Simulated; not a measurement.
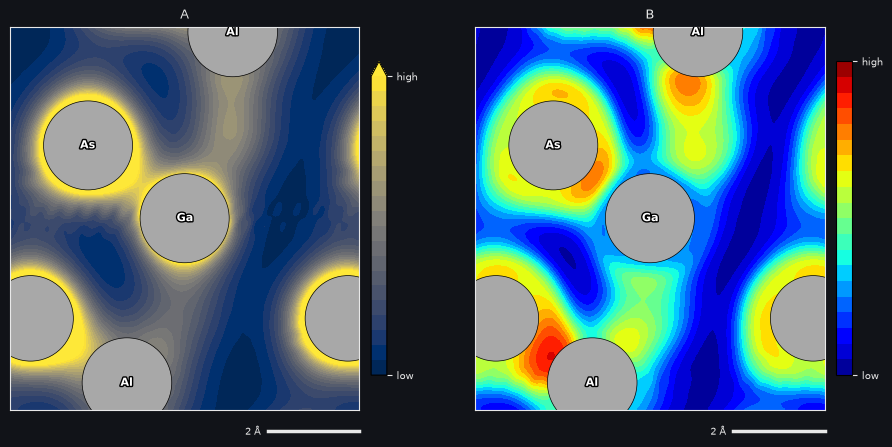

AlGaAs2: 2 fields on the (110) plane of the conventional cell, with unlabelled colour scales. Grey discs cover the atomic cores.

Space group P1; a point of a scan over the structure, not its minimum; a structure from a database of computed crystals, not necessarily the ambient phase; not relaxed (largest force 0.9 eV/Å); PAW files of the earlier set (soft_1).

All numbers below come from DFT PBEsol, scalar-relativistic, plane waves, PAW.

Input

```
crystal:
  lattice:
    - [2.0043598368, -3.471653074, 0.0]
    - [2.0043598368, 1.1572176913, 6.5436546948]
    - [-6.0130795104, -3.471653074, 0.0]
  atoms:
    - { symbol: Al, position: [0.4463247106, 1.03137253, 0.4881957338] }
    - { symbol: Al, position: [0.0536752894, 0.9672139916, 1.0113331068] }
    - { symbol: Ga, position: [0.5955916181, 0.4423114542, -0.0121616797] }
    - { symbol: Ga, position: [0.9044083819, 0.5584681618, 0.5124215517] }
    - { symbol: As, position: [0.4114129905, 0.4079104718, 0.61414061] }
    - { symbol: As, position: [0.0885870095, 0.3420737816, 0.1358541412] }
    - { symbol: As, position: [0.5561089564, 0.82055868, 0.1142700034] }
    - { symbol: As, position: [-0.0561089564, 0.930096929, 0.635948533] }
basis:
  ecutwfc: 420
kpoints:
  mp_grid: { grid: [8, 4, 4] }
hamiltonian:
  xc: pbesol
  pseudopotentials: { kind: paw, paw: { folder: soft_1 } }
scf:
  occupations: { method: gaussian, width: 0.05 }
output:
  forces: true
  stress: true
  eigenvalues: true
  write_density: true
  write_potential: true
  elf: true
  volumetric_format: npy
```

Launched as:

```sh
dft run input.yaml --threads 2 --pin off --max-ram 4096MiB --backend cpu --events-out ev --progress --plain --runs-dir out
```

Below, planes, directions and counts refer to the conventional cell (a = 4.01 Å, b = 6.94 Å, c = 6.94 Å, α = 109.48°, β = 90.00°, γ = 90.00°).

Q: Which field does each panel show? The fields are: electron localisation function and valence pseudo-density.

A: Panel A: valence pseudo-density. Panel B: electron localisation function.

Cost: the PBEsol single point behind this (8 atoms in its input) took 46 s of wall time on 2 threads of Arm Neoverse V2, with a peak memory of 0.74 GiB. The host was shared, and the program was a development build.
